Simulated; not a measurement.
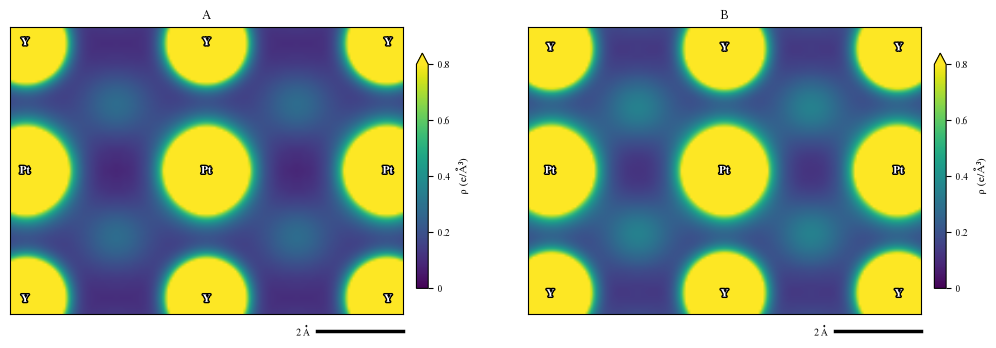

YPt$_{3}$. The valence charge density (pseudo) of two cells that differ in size, on the (110) plane of each (indices in the axes of the calculation cell), at one length scale and on one colour scale: A has 18.6 Å³ an atom and B 16.4.

Theory: DFT PBE, scalar-relativistic, plane waves, PAW.

The larger cell:

```
CELL_PARAMETERS angstrom
4.20242 0.00000 0.00000
0.00000 4.20242 0.00000
0.00000 0.00000 4.20242
ATOMIC_POSITIONS crystal
Y 0.00000 0.00000 0.00000
Pt 0.00000 0.50000 0.50000
Pt 0.50000 0.00000 0.50000
Pt 0.50000 0.50000 0.00000
```

The smaller cell: a = 4.032 Å, b = 4.032 Å, c = 4.032 Å, α = 90.00°, β = 90.00°, γ = 90.00°.

Q: What changes from the larger cell to the smaller?

A: From the larger cell to the smaller, the shortest Y–Pt contact goes from 2.97 to 2.85 Å, and the density at its midpoint from 0.22 to 0.28 e/Å³; the pressure goes from −8 to 13 GPa.

Timing: of two timed runs behind this (PBE single point; inputs of 4 atoms), the shorter took 16 s of wall time and the longer 17 s, on one thread (processor not recorded). The program was a development build.
